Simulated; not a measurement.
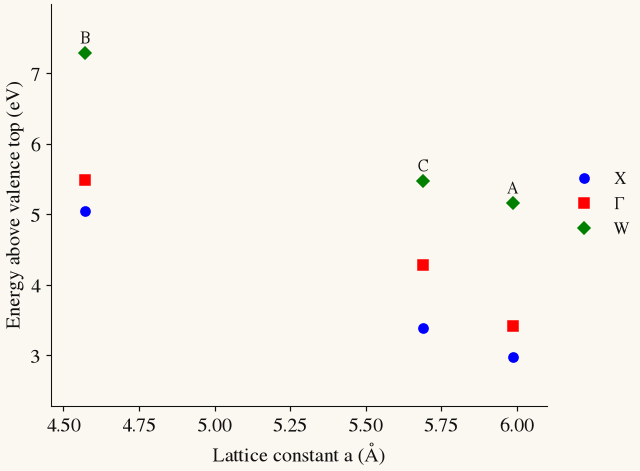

Lowest conduction level at each named k point, counted from the valence-band top at Γ, for three antifluorite-type crystals against the lattice constant, each in a cell relaxed with r2SCAN. All by the program with PBE, without spin-orbit coupling, no moments; potentials: built-in PAW set.

### Which letter is which compound? They are Li2Se, Li2S and Li2O.

A is Li2Se; B is Li2O; C is Li2S.

### How does the value at Γ change from O to Se?

Li2O 5.49, Li2S 4.29 and Li2Se 3.42 eV: it falls at each step to the heavier element.

### With the valence top at Γ, which of these have their lowest conduction level there too?

Not one of them; Li2O has it at X, Li2S has it at X and Li2Se has it at X.

```csv
compound,a (Å),k mesh,X (eV),Γ (eV),W (eV)
Li2O,4.573,10×10×10,5.05,5.49,7.29
Li2S,5.691,8×8×8,3.39,4.29,5.48
Li2Se,5.987,8×8×8,2.97,3.42,5.17
```

LDA, GGA and most meta-GGA functionals understate gaps. Li2Se: spin-orbit coupling is left out, which matters for Se.

Wall times with 3 atoms in the input: PBE single point (2 runs), 0.55 to 0.63 s each on 4 threads; PBE band structure, 1.5 s on 2 threads. They ran on various Arm Neoverse processors. The times give a sense of scale, and aren't a controlled comparison. The hosts were shared with other jobs. The program was a development build.
